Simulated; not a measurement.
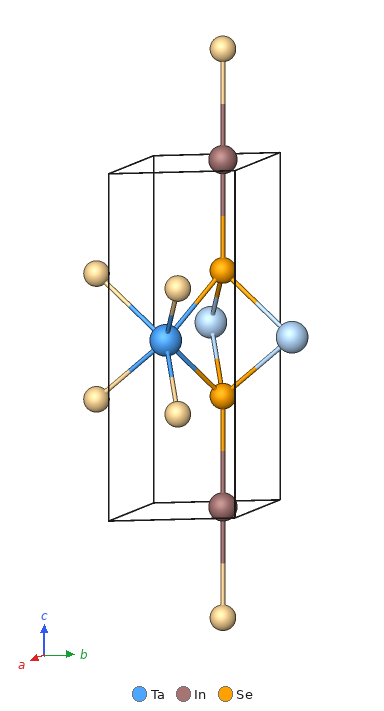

Structure drawing (ball-and-stick), viewed slightly off an axis. Atoms at the boundary of the conventional unit cell (the box) are drawn once for each face, edge or corner they touch. Atoms just outside the outline that bond to atoms inside are added, in fainter colours. Cell: a = 3.39 Å, b = 3.39 Å, c = 9.30 Å, α = 90.00°, β = 90.00°, γ = 120.00°.

The structure comes from a structure listed in the Materials Project. Earlier steps of the study may have refined or changed the cell and positions. It went into a calculation with the program.

### Notes on the structure:

The material is TaInSe$_{2}$. The lattice is primitive hexagonal and the space group P-6m2 (No. 187). Atoms per cell: 4 (1 Ta, 1 In, 2 Se). About every Ta there are six Se in a trigonal prismatic arrangement at about 2.6 Å. Each In atom has two Se in a linear arrangement at about 3.0 Å around it. Each Se atom is coordinated by three Ta and one In (about 2.6 Å to Ta, 3.0 Å to In). Not all metal-metal contacts are counted. The bonds build a three-dimensional framework.

The numbers come from DFT LDA, scalar-relativistic, plane waves, PAW, using an energy cutoff of 420 eV, a 15×15×6 sampling of the Brillouin zone, Gaussian smearing of 0.1 eV, no spin polarisation.

### Metal or not?

A metal: bands cross the Fermi level.

### What charge does Bader's analysis assign to each element?

Ta +1.32 e; In +0.26 e; Se -0.79 e.

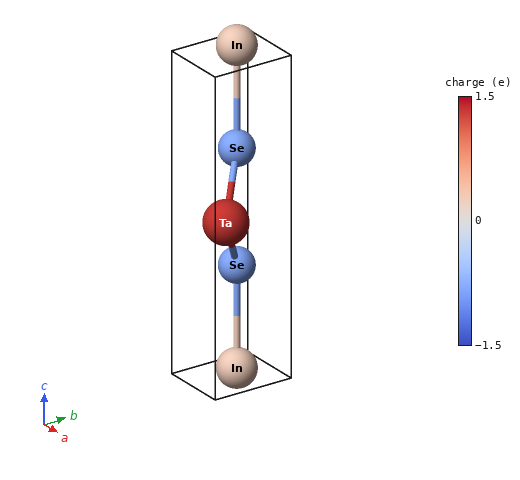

The atoms coloured by those charges. The run's cell of 4 atoms is drawn.

### Is the structure in equilibrium?

No. The largest force is 0.41 eV/Å, on Se. The pressure is -3.1 GPa, so the cell would contract.

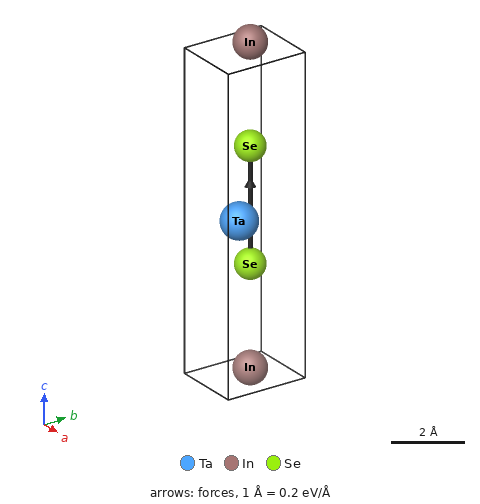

The forces as arrows. The run's cell of 4 atoms is drawn.

Time and hardware: the LDA single point behind this (4 atoms in its input) took 2.7 min of wall time on one thread of Arm Neoverse V2. The command was `dft run input.yaml --threads 1 --pin off --max-ram 2560MiB --backend cpu --events-out ev --progress --plain --runs-dir out`. The host was shared with other jobs. The program was a development build.
